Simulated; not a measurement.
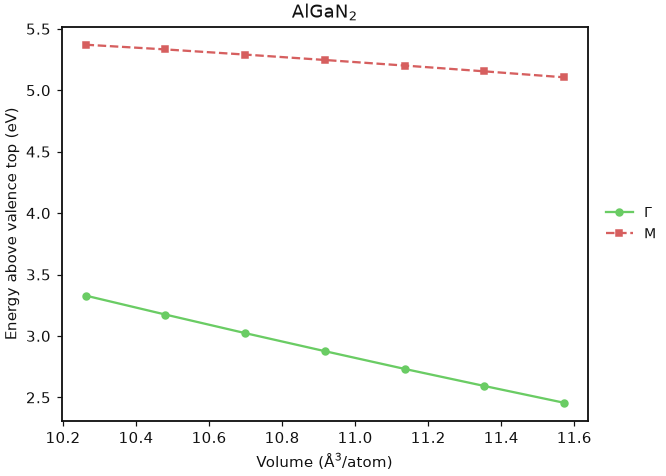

Lowest conduction level at each named k point, counted from the valence-band top at Γ.

System: AlGaN$_{2}$, space group P3m1 (No. 156), 4 atoms in the cell. The cell is scaled at fixed shape and fractional positions. At 10.92 Å³/atom, a = 3.145 Å, c = 5.097 Å (hexagonal axes). Method: PBE, built-in PAW, no spin polarisation, no spin-orbit coupling, 10×10×5 k mesh, 420 eV cutoff, Fermi-Dirac smearing of 0.05 eV.

Q: How does each level move from 10.26 Å³/atom to 11.57 Å³/atom?

A: Γ falls by 0.87 eV and M falls by 0.26 eV.

Q: Which of these conduction levels is lowest, and does that change?

A: The lowest is the one at Γ, over the whole range, so among these points the gap stays direct.

Q: What are the deformation potentials dE/d ln V?

A: Straight lines against ln V have slopes of −7.3 eV at Γ and −2.2 eV at M.

The values:
| volume | Γ (eV) | M (eV) |
| --- | --- | --- |
| 10.26 Å³/atom | 3.33 | 5.37 |
| 10.48 Å³/atom | 3.17 | 5.33 |
| 10.70 Å³/atom | 3.02 | 5.29 |
| 10.92 Å³/atom | 2.88 | 5.25 |
| 11.14 Å³/atom | 2.73 | 5.20 |
| 11.35 Å³/atom | 2.59 | 5.15 |
| 11.57 Å³/atom | 2.46 | 5.11 |

LDA, GGA and most meta-GGA functionals understate gaps. The cell comes from a database of computed structures, and whether it is the stable form of this composition wasn't checked. The mesh misses K and H, where a smaller gap can lie.

Wall times with 4 atoms in the input: PBE single point (6 runs), 2.9 to 4.4 s each on 2 threads of Intel Xeon at 2.7 GHz; PBE band structure, 6.5 s on one thread of Intel Xeon at 2.3 GHz. Launch command of the longest: `dft run input.yaml --threads 1 --pin off --max-ram 3584MiB --backend cpu --events-out ev --progress --plain --runs-dir out`. This isn't a like-for-like benchmark. The hosts were shared, so the times are rough. The program was a development build.
